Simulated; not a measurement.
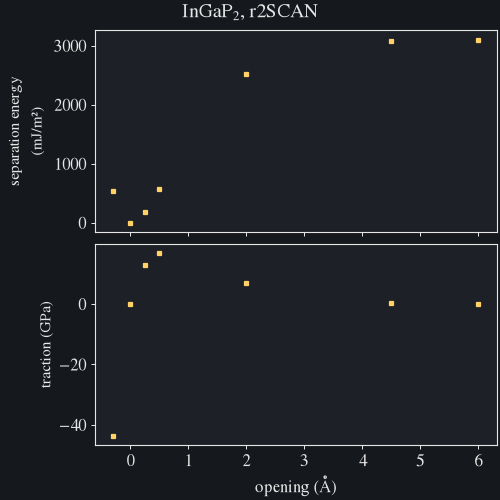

The figure shows the separation energy and traction against opening for InGaP₂, space group R3m (No. 160).

The given structure:
```yaml
crystal:
  lattice:
    - [-4.01379, 0.00000, 0.00000]
    - [-2.00689, -3.47604, 0.00000]
    - [0.00000, 0.00000, 19.76469]
  atoms:
    - { symbol: In, position: [0.66667, 0.66667, 0.60204] }
    - { symbol: In, position: [0.00000, 0.00000, 0.26871] }
    - { symbol: In, position: [0.33333, 0.33333, 0.93537] }
    - { symbol: Ga, position: [0.66667, 0.66667, 0.10167] }
    - { symbol: Ga, position: [0.00000, 0.00000, 0.76834] }
    - { symbol: Ga, position: [0.33333, 0.33333, 0.43501] }
    - { symbol: P, position: [0.66667, 0.66667, 0.22074] }
    - { symbol: P, position: [0.00000, 0.00000, 0.88740] }
    - { symbol: P, position: [0.33333, 0.33333, 0.55407] }
    - { symbol: P, position: [0.66667, 0.66667, 0.73129] }
    - { symbol: P, position: [0.00000, 0.00000, 0.39795] }
    - { symbol: P, position: [0.33333, 0.33333, 0.06462] }
```

Calculation: rigid opening of a crystal across a plane by lengthening cell vector c along the normal, one cut a cell, unrelaxed, by plane-wave density functional theory with PAW datasets, free energies less that of the undisturbed cell; scalar-relativistic. Level: r2SCAN, no spin polarisation.

wave cutoff 500 eV; k mesh 8×8×2; occupations Gaussian; smearing width 0.05 eV; k shift (0, 0, 0) (mesh steps); start relaxed; height of the cut 0 (fraction of cell vector c).

The points at opening 1.00 Å, 1.50 Å and 3.00 Å are left out of the plot. What values does the calculation give there?

```csv
opening (Å),separation energy (mJ/m²),traction (GPa)
1.00,1412.7,15.49
1.50,2078.3,11.06
3.00,2955.6,2.14
```

Keep in mind: gap closes along the scan on a mesh chosen for the insulator.

Run times: 10 of the runs behind this (r2SCAN single point; inputs of 12 atoms) took 32 to 90 s of wall time each (median 39 s), on 2 threads of Arm Neoverse V2. Launch command: `dft run input.yaml --threads 2 --pin off --max-ram 5120MiB --backend cpu --events-out ev --progress --plain --runs-dir out`. The hosts were shared, so the times are rough. The program was a development build.
